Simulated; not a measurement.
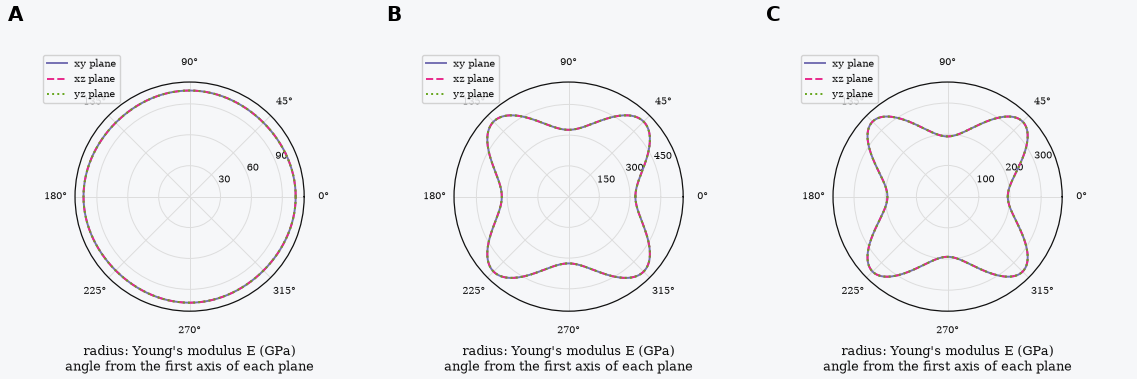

Each panel shows the Young's modulus as a function of direction in the xy, xz and yz planes for one of these solids: AlN, Fm-3m (No. 225), 8.4 Å³/atom; GaN, Fm-3m (No. 225), 9.7 Å³/atom; Mg₂Ge, Fm-3m (No. 225), 21.6 Å³/atom.

Computed with an electronic-structure code: plane-wave DFT, no spin polarisation; elastic constants in Voigt order on the axes of the given cell. Level: PBEsol.

**Which panel belongs to which solid?**

A is Mg₂Ge (E along x, y, z: 103, 103, 103 GPa); B is AlN (E along x, y, z: 326, 326, 326 GPa); C is GaN (E along x, y, z: 193, 193, 193 GPa).

For AlN, limits of the calculation: cell stressed by over 3 GPa.

For GaN, limits of the calculation: cell stressed by over 3 GPa.

Timing: 3 timed runs behind this (PBEsol elastic-constant; inputs of 2 to 3 atoms) needed 1.7 to 5.2 s of wall time each, on 1 to 2 threads of various Arm Neoverse and Intel Xeon processors. The hosts were shared, and the program was a development build.
